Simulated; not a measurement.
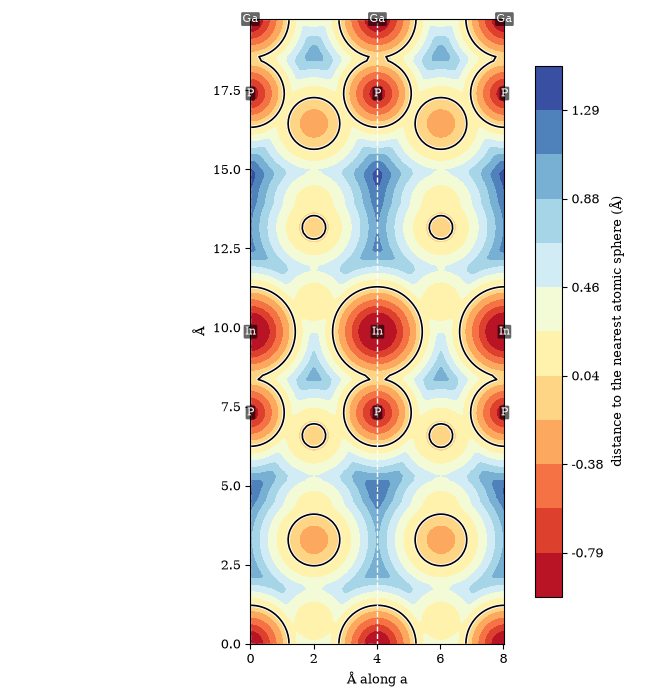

Map of the distance to the nearest atomic sphere in InGaP₂ (R3m, No. 160), computed on the section y = 0.000 (parallel to a and c; the dashed line is one cell). The black line marks the spheres' surfaces; positive values are empty space; unlabelled circles belong to atoms above or below the section.

Hard-sphere model; covalent radii (Cordero): In 1.42 Å, Ga 1.22 Å, P 1.07 Å.

Source of the atomic positions: the geometry relaxed with DFT, r2SCAN, plane waves, PAW.

```yaml
crystal:
  lattice:
    - [4.01485, 0.00000, 0.00000]
    - [-2.00742, 3.47696, 0.00000]
    - [0.00000, 0.00000, 19.75457]
  atoms:
    - { symbol: In, position: [0.33333, 0.66667, 0.16609] }
    - { symbol: Ga, position: [0.66667, 0.33333, 0.33311] }
    - { symbol: P, position: [0.66667, 0.33333, 0.21401] }
    - { symbol: P, position: [0.33333, 0.66667, 0.03679] }
    - { symbol: In, position: [0.00000, 0.00000, 0.49942] }
    - { symbol: Ga, position: [0.33333, 0.66667, 0.66645] }
    - { symbol: P, position: [0.33333, 0.66667, 0.54734] }
    - { symbol: P, position: [0.00000, 0.00000, 0.37012] }
    - { symbol: In, position: [0.66667, 0.33333, 0.83275] }
    - { symbol: Ga, position: [0.00000, 0.00000, 0.99978] }
    - { symbol: P, position: [0.00000, 0.00000, 0.88068] }
    - { symbol: P, position: [0.66667, 0.33333, 0.70346] }
```

### Where is the largest hole in this section, and how large is it?

At 0.000, 0.000, 0.750 (fractional), where the distance reaches 1.42 Å; it is enclosed by 4 P + 3 In (then 3 Ga). It is the largest hole of the crystal.

### How much of the crystal lies outside the spheres?

About 67 % of the cell's volume, and 70 % of this section's area.

### What can pass through?

The largest sphere that fits anywhere has a diameter of 2.84 Å; the largest that can travel through the crystal, about 2.1 Å.

Cost: the r2SCAN relaxation behind this (4 atoms in its input) took 74 s (wall time) on 2 threads of Arm Neoverse N1, with a peak memory of 0.56 GiB. The command was `dft run input.yaml --threads 2 --pin off --max-ram 2211MiB --backend cpu --events-out ev --progress --plain --runs-dir out`. The host was shared, so the time is rough. The program was a development build.
